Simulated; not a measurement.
**RuSi$_{47}$ (charge +1): geometry relaxation (part 3 of 3)**

Continued. System: RuSi$_{47}$ (defect cell, 48 atoms in the cell, total charge +1). Method: DFT PBE, scalar-relativistic, plane waves, PAW, spin-polarised; cutoff 420 eV, 2×2×2 k-mesh, Gaussian smearing of 0.02 eV, collinear spins. The structure derives from a Materials Project entry. It belongs to a series of runs on one base structure; here: Ru on a Si site (f), charge +1, atoms relaxed at the host's cell, started again with a moment of 3 μB.

**Trajectory as extended XYZ (Å, eV, eV/Å), 2 frames, from step=1 to step=2**
```
48
Lattice="7.7026 0.0000 -6.3650 -3.8513 -6.6706 -6.3650 -3.8513 6.6706 -6.3650" Properties=species:S:1:pos:R:3:forces:R:3 step=1 energy=-35765.97044
Ru   -1.9256   -1.1118   -5.9930    0.0000   0.0000  -0.0007
Si   -3.8589    2.2233  -12.3189   -0.0001  -0.0002   0.0001
Si    3.8474    2.2182  -12.3279   -0.0003   0.0004  -0.0001
Si    1.9292   -1.1050  -12.3189   -0.0001   0.0001   0.0001
Si    1.9229   -1.1058   -5.9628    0.0005   0.0000  -0.0001
Si   -0.0030    2.2240  -12.3281    0.0006  -0.0006   0.0002
Si    0.0040    2.2170   -5.9538    0.0002   0.0000   0.0001
Si    3.8578   -4.4477  -12.3279   -0.0002  -0.0004  -0.0001
Si   -5.7758   -1.1146  -12.3281    0.0002   0.0008   0.0002
Si    0.0019   -4.4447  -12.3281   -0.0008  -0.0002   0.0002
Si    1.9256    5.5588  -12.3249    0.0000   0.0000   0.0013
Si   -1.9256   -1.1118  -12.3272    0.0000   0.0000  -0.0007
Si   -3.8558    4.4509   -9.1521    0.0006  -0.0005   0.0002
Si   -1.9255    1.1086   -9.1339    0.0001   0.0000  -0.0005
Si    5.7759    1.1060   -9.1521    0.0001   0.0007   0.0002
Si    3.8568   -2.2215   -9.1521   -0.0007  -0.0002   0.0002
Si   -0.0007    4.4464   -9.1381    0.0002  -0.0001  -0.0007
Si    1.9264    1.1155   -9.1372    0.0006   0.0003  -0.0007
Si   -1.9229   -5.5614   -9.1372   -0.0001  -0.0007  -0.0007
Si    1.9220    1.1106  -15.5022   -0.0006   0.0004  -0.0007
Si   -3.8486   -2.2218   -9.1339    0.0000   0.0001  -0.0005
Si   -1.9259    1.1127  -15.5031   -0.0002  -0.0001  -0.0007
Si    0.0010   -2.2238  -15.5031    0.0000   0.0002  -0.0007
Si   -0.0028   -2.2221   -9.1339   -0.0001   0.0000  -0.0005
Si   -1.9256   -1.1118   -3.6538    0.0000   0.0000  -0.0004
Si   -3.8506    2.2211   -9.9457    0.0004   0.0007   0.0003
Si    3.8490    2.2265   -9.9568   -0.0006   0.0003   0.0006
Si    1.9232   -1.1112   -9.9457    0.0003  -0.0007   0.0003
Si    1.9293   -1.1113   -3.5918    0.0006   0.0003   0.0006
Si    0.0005    2.2239   -9.9522    0.0005   0.0006   0.0002
Si    0.0017    2.2254   -3.5807   -0.0008   0.0001   0.0003
Si    3.8499   -4.4505   -9.9568    0.0000  -0.0007   0.0006
Si   -5.7775   -1.1115   -9.9522   -0.0008   0.0001   0.0002
Si    0.0001   -4.4477   -9.9522    0.0003  -0.0007   0.0002
Si    1.9256    5.5588   -9.9525    0.0000   0.0000  -0.0001
Si   -1.9256   -1.1118   -9.9571    0.0000   0.0000   0.0008
Si   -3.8530    4.4469   -6.7724   -0.0003   0.0003   0.0003
Si   -1.9254    1.0817   -6.7533   -0.0004   0.0009   0.0005
Si    5.7779    1.1104   -6.7724   -0.0001  -0.0004   0.0003
Si    3.8520   -2.2220   -6.7724    0.0004   0.0001   0.0003
Si   -0.0001    4.4434   -6.7673   -0.0001  -0.0001  -0.0002
Si    1.9300    1.1166   -6.7638    0.0001   0.0001  -0.0002
Si   -1.9236   -5.5650   -6.7638    0.0000  -0.0002  -0.0002
Si    1.9193    1.1131  -13.1288   -0.0001   0.0001  -0.0002
Si   -3.8254   -2.2083   -6.7533   -0.0006  -0.0008   0.0005
Si   -1.9287    1.1136  -13.1323    0.0000   0.0002  -0.0002
Si    0.0032   -2.2218  -13.1323    0.0002  -0.0001  -0.0002
Si   -0.0262   -2.2087   -6.7533    0.0010  -0.0001   0.0005
48
Lattice="7.7026 0.0000 -6.3650 -3.8513 -6.6706 -6.3650 -3.8513 6.6706 -6.3650" Properties=species:S:1:pos:R:3:forces:R:3 step=2 energy=-35765.97044
Ru   -1.9256   -1.1118   -5.9930    0.0000   0.0000  -0.0007
Si   -3.8589    2.2233  -12.3189   -0.0001  -0.0002   0.0001
Si    3.8474    2.2182  -12.3279   -0.0002   0.0004  -0.0002
Si    1.9292   -1.1050  -12.3189   -0.0001   0.0001   0.0001
Si    1.9229   -1.1058   -5.9628    0.0005   0.0000  -0.0002
Si   -0.0030    2.2240  -12.3281    0.0006  -0.0006   0.0002
Si    0.0040    2.2170   -5.9538    0.0002   0.0000   0.0001
Si    3.8578   -4.4477  -12.3279   -0.0002  -0.0004  -0.0002
Si   -5.7758   -1.1146  -12.3281    0.0002   0.0008   0.0002
Si    0.0019   -4.4447  -12.3281   -0.0008  -0.0002   0.0002
Si    1.9256    5.5588  -12.3249    0.0000   0.0000   0.0013
Si   -1.9256   -1.1118  -12.3272    0.0000   0.0000  -0.0007
Si   -3.8558    4.4509   -9.1521    0.0006  -0.0005   0.0002
Si   -1.9255    1.1086   -9.1339    0.0001   0.0000  -0.0005
Si    5.7759    1.1060   -9.1521    0.0001   0.0007   0.0002
Si    3.8568   -2.2215   -9.1521   -0.0007  -0.0002   0.0002
Si   -0.0007    4.4464   -9.1381    0.0002  -0.0001  -0.0007
Si    1.9264    1.1155   -9.1372    0.0006   0.0003  -0.0007
Si   -1.9229   -5.5614   -9.1372   -0.0001  -0.0007  -0.0007
Si    1.9220    1.1106  -15.5022   -0.0006   0.0004  -0.0007
Si   -3.8486   -2.2218   -9.1339    0.0000   0.0001  -0.0005
Si   -1.9259    1.1127  -15.5031   -0.0002  -0.0001  -0.0007
Si    0.0010   -2.2238  -15.5031    0.0000   0.0002  -0.0007
Si   -0.0028   -2.2221   -9.1339   -0.0001  -0.0001  -0.0005
Si   -1.9256   -1.1118   -3.6538    0.0000   0.0000  -0.0003
Si   -3.8506    2.2211   -9.9457    0.0005   0.0006   0.0003
Si    3.8490    2.2265   -9.9568   -0.0006   0.0003   0.0006
Si    1.9232   -1.1112   -9.9457    0.0003  -0.0007   0.0003
Si    1.9293   -1.1113   -3.5918    0.0006   0.0003   0.0006
Si    0.0005    2.2239   -9.9522    0.0005   0.0006   0.0002
Si    0.0017    2.2254   -3.5807   -0.0008   0.0001   0.0003
Si    3.8499   -4.4505   -9.9568    0.0000  -0.0007   0.0006
Si   -5.7775   -1.1115   -9.9522   -0.0008   0.0001   0.0002
Si    0.0001   -4.4477   -9.9522    0.0003  -0.0007   0.0002
Si    1.9256    5.5588   -9.9525    0.0000   0.0000  -0.0001
Si   -1.9256   -1.1118   -9.9571    0.0000   0.0000   0.0008
Si   -3.8530    4.4469   -6.7724   -0.0003   0.0003   0.0003
Si   -1.9254    1.0817   -6.7533   -0.0004   0.0011   0.0004
Si    5.7779    1.1104   -6.7724   -0.0001  -0.0004   0.0003
Si    3.8520   -2.2220   -6.7724    0.0004   0.0001   0.0003
Si   -0.0001    4.4434   -6.7673   -0.0001  -0.0001  -0.0001
Si    1.9300    1.1166   -6.7638    0.0001   0.0001  -0.0002
Si   -1.9236   -5.5650   -6.7638    0.0000  -0.0002  -0.0002
Si    1.9193    1.1131  -13.1288   -0.0001   0.0001  -0.0002
Si   -3.8254   -2.2083   -6.7533   -0.0007  -0.0009   0.0004
Si   -1.9287    1.1136  -13.1323    0.0000   0.0002  -0.0001
Si    0.0032   -2.2218  -13.1323    0.0002  -0.0001  -0.0001
Si   -0.0262   -2.2087   -6.7533    0.0011  -0.0002   0.0004
```

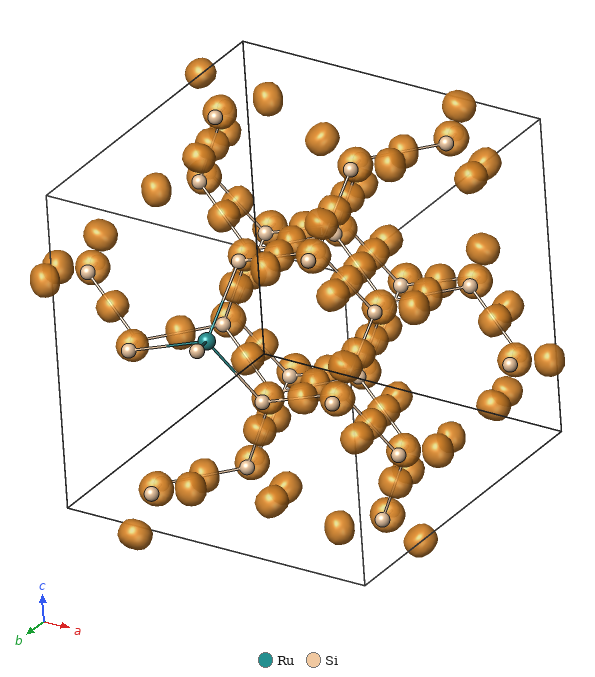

Figure 1. Isosurface of the ELF at 0.9 (orange), seen at an oblique angle. Only the valence region is drawn (cores and ρ < 0.01 e/Å³ removed). Sticks mark near contacts. The outline is the calculation cell. The ELF exceeds this value in 92 regions between bonded Si–Si atoms (shared pairs), counted in one cell of 48 atoms.  Values along some short contacts: Si–Ru (2.32 Å): the ELF is about 0.60 at the midpoint. In a PAW calculation such maps are meaningful between the atoms, not at the nuclei.

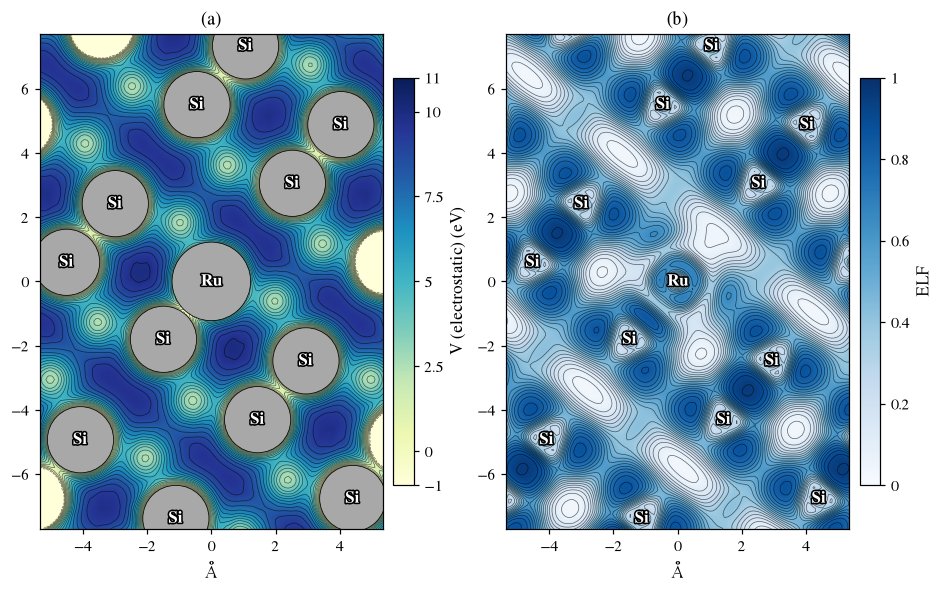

Figure 2. (a) electrostatic potential (local pseudopotential plus Hartree) felt by an electron; (b) ELF on the (011̄) plane of the calculation cell. Grey discs, where drawn, cover atomic cores. The section cuts through Ru and Si sites. Si–Ru (2.34 Å): the ELF is about 0.60 at the midpoint. The strong features right at Ru lie inside the PAW spheres (semicore, d or f shells) and say nothing about bonding. Outside the cores the potential energy rises away from the atoms and is highest about 2.1 Å from the nearest atoms; outside the discs it spans about 10 eV, and its zero is arbitrary.

The run was set up as follows.

**Input**
```yaml
crystal:
  lattice:
    - [7.7025612697, 1.0e-10, -6.3650227274]
    - [-3.8512806348, -6.6706137338, -6.3650227274]
    - [-3.8512806349, 6.6706137337, -6.3650227274]
  atoms:
    - { symbol: Ru, position: [0.1471847238, 0.4805180571, 0.3138513905], spin: 3.0 }
    - { symbol: Si, position: [0.3111385679, 0.6454816232, 0.9787787566] }
    - { symbol: Si, position: [0.9786058474, 0.3128385797, 0.6453687717] }
    - { symbol: Si, position: [0.81211209, 0.6444719012, 0.4788149565] }
    - { symbol: Si, position: [0.4787021051, 0.3119391807, 0.1461719131] }
    - { symbol: Si, position: [0.6453618572, 0.4790451079, 0.812446172] }
    - { symbol: Si, position: [0.3121482898, 0.1454454233, 0.4778052345] }
    - { symbol: Si, position: [0.9795052464, 0.8120354384, 0.145272514] }
    - { symbol: Si, position: [0.1457117746, 0.9791128387, 0.8120285238] }
    - { symbol: Si, position: [0.6457795054, 0.9786951905, 0.3123784412] }
    - { symbol: Si, position: [0.8121139321, 0.1454472655, 0.9787805988] }
    - { symbol: Si, position: [0.4789049166, 0.8122382499, 0.6455715832] }
    - { symbol: Si, position: [0.1455695116, 0.3125346325, 0.979767811] }
    - { symbol: Si, position: [0.31168431, 0.4785698638, 0.6447641877] }
    - { symbol: Si, position: [0.9792012991, 0.1464344776, 0.3122361783] }
    - { symbol: Si, position: [0.8131011443, 0.478902845, 0.1458679658] }
    - { symbol: Si, position: [0.4784952998, 0.1453078425, 0.8118661092] }
    - { symbol: Si, position: [0.6452458693, 0.3115314779, 0.4787504211] }
    - { symbol: Si, position: [0.3120837544, 0.9785792026, 0.1448648112] }
    - { symbol: Si, position: [0.9781981446, 0.6454170877, 0.811912536] }
    - { symbol: Si, position: [0.1452365305, 0.8114308544, 0.4783509767] }
    - { symbol: Si, position: [0.6451994425, 0.8118286332, 0.9786411758] }
    - { symbol: Si, position: [0.8119745091, 0.9785327759, 0.6451619665] }
    - { symbol: Si, position: [0.4780975211, 0.6450176433, 0.3119031971] }
    - { symbol: Si, position: [0.0246795751, 0.3580129084, 0.1913462418] }
    - { symbol: Si, position: [0.187580918, 0.5210036221, 0.8539746833] }
    - { symbol: Si, position: [0.8545698499, 0.1879754518, 0.5217507799] }
    - { symbol: Si, position: [0.6873080166, 0.5209142513, 0.3543369555] }
    - { symbol: Si, position: [0.3550841133, 0.1879031832, 0.0213087851] }
    - { symbol: Si, position: [0.5212397606, 0.3544770089, 0.6878667961] }
    - { symbol: Si, position: [0.1876702888, 0.0206413499, 0.3542475847] }
    - { symbol: Si, position: [0.8546421185, 0.6884174466, 0.0212365166] }
    - { symbol: Si, position: [0.0211436755, 0.8545334628, 0.6879064273] }
    - { symbol: Si, position: [0.5212001295, 0.854573094, 0.1878103422] }
    - { symbol: Si, position: [0.6878738413, 0.0212071746, 0.854540508] }
    - { symbol: Si, position: [0.3547809059, 0.6881142393, 0.5214475726] }
    - { symbol: Si, position: [0.0211887064, 0.1880893326, 0.8547315943] }
    - { symbol: Si, position: [0.1870253227, 0.3559098711, 0.5180711753] }
    - { symbol: Si, position: [0.8547559993, 0.021398261, 0.1878553731] }
    - { symbol: Si, position: [0.6880649277, 0.3545220398, 0.0214226659] }
    - { symbol: Si, position: [0.3543954924, 0.0213435109, 0.6874663218] }
    - { symbol: Si, position: [0.5212612689, 0.186998014, 0.3543900039] }
    - { symbol: Si, position: [0.1877233373, 0.8545946022, 0.0203313473] }
    - { symbol: Si, position: [0.8536646807, 0.5210566706, 0.6879279356] }
    - { symbol: Si, position: [0.0225765378, 0.6847378419, 0.3536919894] }
    - { symbol: Si, position: [0.5207996552, 0.6877288257, 0.8546768442] }
    - { symbol: Si, position: [0.6880101776, 0.8541329885, 0.521062159] }
    - { symbol: Si, position: [0.3514045086, 0.5203586561, 0.1892432044] }
  host:
    lattice:
      - [3.8512806348, 0.0, 0.0]
      - [-1.9256403174, 3.3353068669, 0.0]
      - [0.0, 0.0, 6.3650227274]
    atoms:
      - { symbol: Si, position: [0.3333333333, 0.6666666667, 0.0629309403] }
      - { symbol: Si, position: [0.6666666667, 0.3333333333, 0.5629309403] }
      - { symbol: Si, position: [0.3333333333, 0.6666666667, 0.4370690597] }
      - { symbol: Si, position: [0.6666666667, 0.3333333333, 0.9370690597] }
total_charge: 1
basis:
  ecutwfc: 420
  xc_grid: 2
kpoints:
  mp_grid: { grid: [2, 2, 2], shift: [0.5, 0.5, 0.5] }
hamiltonian:
  xc: pbe
scf:
  occupations: { method: gaussian, width: 0.02 }
output:
  forces: true
  stress: false
  eigenvalues: true
  populations: true
  charged_corrections:
    defect_position: [0.14568969, 0.47902302, 0.31235635]
    epsilon: [[12.6179, 0.0, 0.0], [0.0, 12.6179, 0.0], [0.0, 0.0, 13.7065]]
  write_density: true
  write_potential: true
  elf: true
  volumetric_format: npy
magnetization:
  spin_polarized: true
relax:
  adjacent_minimum: "off"
  f_tol: 0.025
  max_steps: 45
```

Command:
```bash
dft run input.yaml --threads 4 --pin off --max-ram 6144MiB --backend cpu --events-out ev --progress --plain --runs-dir out
```

**Summary**

```csv
quantity,value
outcome,converged
electrons treated,203
free energy,−35765.9704 eV
Fermi energy,5.793 eV
gap on the k-point mesh,none (metallic)
net moment of the cell,0.00 μB
integrated absolute moment,0.00 μB
final volume,981.12 Å³
largest force (length of the vector) at the end,0.001 eV/Å
hardware,"4 threads of Arm Neoverse V1, 24 GiB of memory available, shared host"
wall time,90 s (CPU time 5.8 min)
peak memory,3 GiB
```

**Notes**

The program warns: starting moments were lost or changed.
